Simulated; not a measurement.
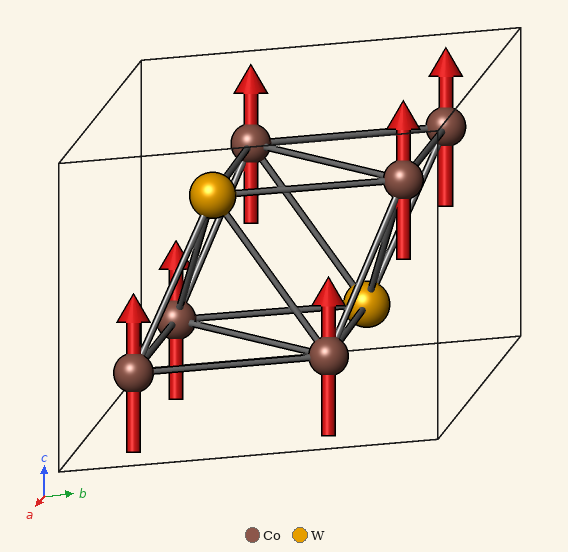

Structure drawing (ball-and-stick), viewed slightly off an axis. The frame is the simulation cell; atoms at its boundary are shown with their periodic copies. Arrows are the site magnetic moments above 0.25 μB; longer means larger, and red and blue are up and down (without spin-orbit coupling the axis itself is arbitrary).

This is the state reached for Co₃W. Method used: DFT PBE, scalar-relativistic, plane waves, PAW. It ran with a basis cut at 420 eV, 12×12×10 k-points, Gaussian smearing of 0.1 eV, collinear spins.

Question: Describe the spin arrangement.

Answer: Parallel main moments (within this cell). Site moments: 6 Co +0.4 μB. The net spin moment of the whole cell is 1.7 μB, including what lies between the atoms and on sites without an arrow.

The initial geometry was a structure based on an entry of the Crystallography Open Database. It was relaxed at fixed volume with the program, DFT PBE, scalar-relativistic, plane waves, PAW.

At this level of theory the run's own cell isn't at rest (compressed, at 9 GPa), so its distances can differ from those at equilibrium, the more so the softer the solid, and its magnetic state may change on relaxation.

Timing: the PBE fixed-volume relaxation behind this (8 atoms in its input) took 11 min of wall time on one thread of Arm Neoverse V1, with a peak memory of 1.3 GiB. Launch command: `dft run input.yaml --threads 1 --pin off --max-ram 2560MiB --backend cpu --events-out ev --progress --plain --runs-dir out`. The host was shared, so the time is rough. The program was a development build.
